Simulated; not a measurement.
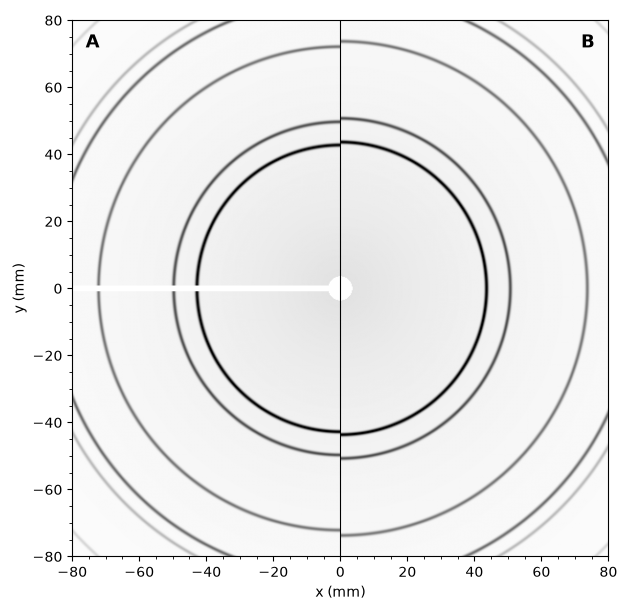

Simulated X-ray powder rings on a flat area detector normal to the beam: λ = 0.4959 Å, sample-to-detector distance 190 mm, axes in mm from the beam centre, for a fine-grained powder without texture. Kinematic intensities with B = 0.8 Å² for all atoms, without absorption; brightness goes as intensity to the power 0.6, clipped at the top. Reflections closer than the ring width show as one ring. The left and right halves show two different samples, each scaled to its strongest ring.

Both are Ir in Fm-3m, with cells of different size. Origins: A, coordinates from a relaxation with the program, DFT, RPBE, plane waves (420 eV) with PAW, scalar-relativistic; B, the geometry relaxed with DFT, LDA (PW92), plane waves (420 eV) with PAW, scalar-relativistic.

Q: Which half has the larger cell, and by how much?

A: Half A: the volume of B is 5.7 % smaller than that of A, and a larger cell draws the rings inwards on average.
A: a = 3.887 Å, b = 3.887 Å, c = 3.887 Å, α = 90.00°, β = 90.00°, γ = 90.00°; 111 at 42.8 mm (d = 2.24 Å), 200 at 49.7 mm (d = 1.944 Å), 220 at 72.1 mm (d = 1.374 Å).
B: a = 3.812 Å, b = 3.812 Å, c = 3.812 Å, α = 90.00°, β = 90.00°, γ = 90.00°; 111 at 43.7 mm (d = 2.20 Å), 200 at 50.7 mm (d = 1.906 Å), 220 at 73.7 mm (d = 1.348 Å).

Of two timed runs behind this, the shorter needed 4.6 s of wall time and the longer 5 s, on 4 threads (processor not recorded). Among them: RPBE relaxation, 5 s. The program was a development build.
